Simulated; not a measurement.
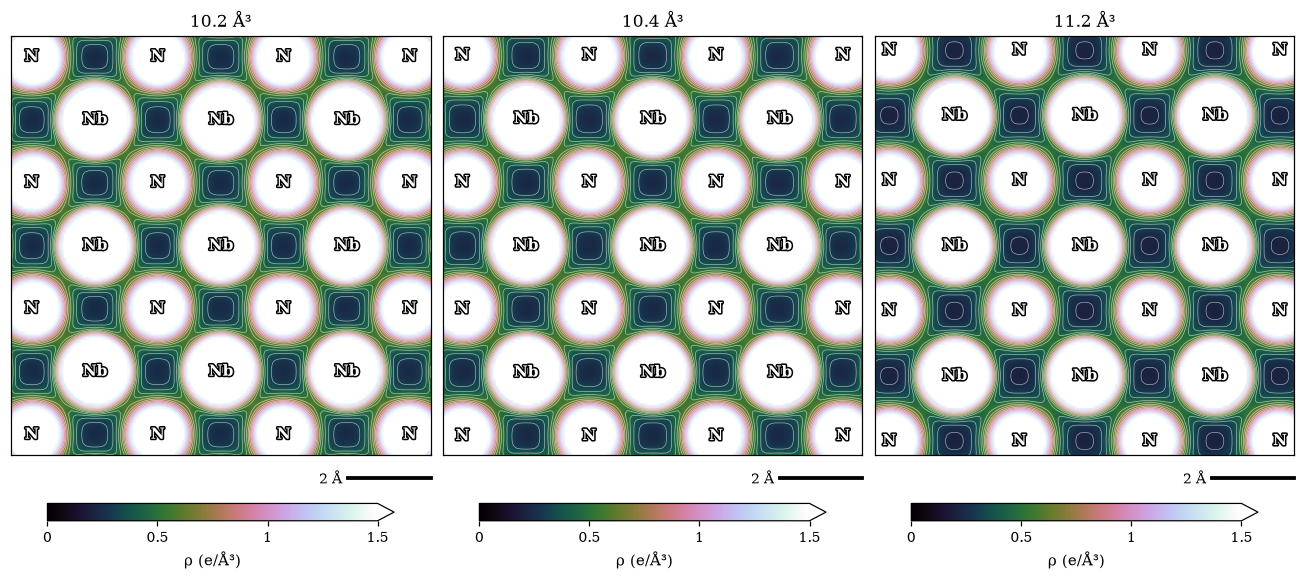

NbN. The valence pseudo-density of cells scaled evenly to different volumes (given per atom above each panel), on the (110) plane of each (indices in the axes of the cell below), at one length scale and on one colour scale.

The program warned that a starting moment wasn't kept; spin-polarised, but the moments vanished.

Level of theory: DFT, PBE, plane-wave PAW, default files, scalar-relativistic.

The largest cell:

```
Nb N
1.0
     0.00000    2.23754    2.23754
     2.23754    0.00000    2.23754
     2.23754    2.23754    0.00000
Nb N
1 1
Direct
  0.50000 0.50000 0.50000
  0.00000 0.00000 0.00000
```

| volume (Å³/atom) | Nb–N contact in the plane (Å) | ρ at its midpoint (e/Å³) | pressure (GPa) | 
| --- | --- | --- | --- |
| 10.15 | 2.165 | 0.587 | 22.1 | 
| 10.36 | 2.180 | 0.568 | 14.2 | 
| 10.57 | 2.194 | ? | ? | 
| 11.20 | 2.238 | 0.502 | −10.3 | 

Q: Estimate the missing row, and compare with the calculation.

A: Over the known rows ln ρ falls by 2.14 per Å of Nb–N distance (a least-squares line), which gives 0.551 e/Å³ at 2.194 Å; the calculation gives 0.550 e/Å³. For the pressure, a straight line in volume between the neighbouring rows gives 8.1 GPa; the calculation gives 7.1, lower because pressure rises ever faster on compression.

Time and hardware: 4 timed runs behind this (inputs of 2 atoms) took 9.9 to 12 s of wall time each, on one thread of Intel Xeon Platinum 8488C (Sapphire Rapids). Launch command: `dft run input.yaml --threads 1 --pin off --max-ram 3072MiB --backend cpu --events-out ev --progress --plain --runs-dir out`. The hosts were shared, and the program was a development build.
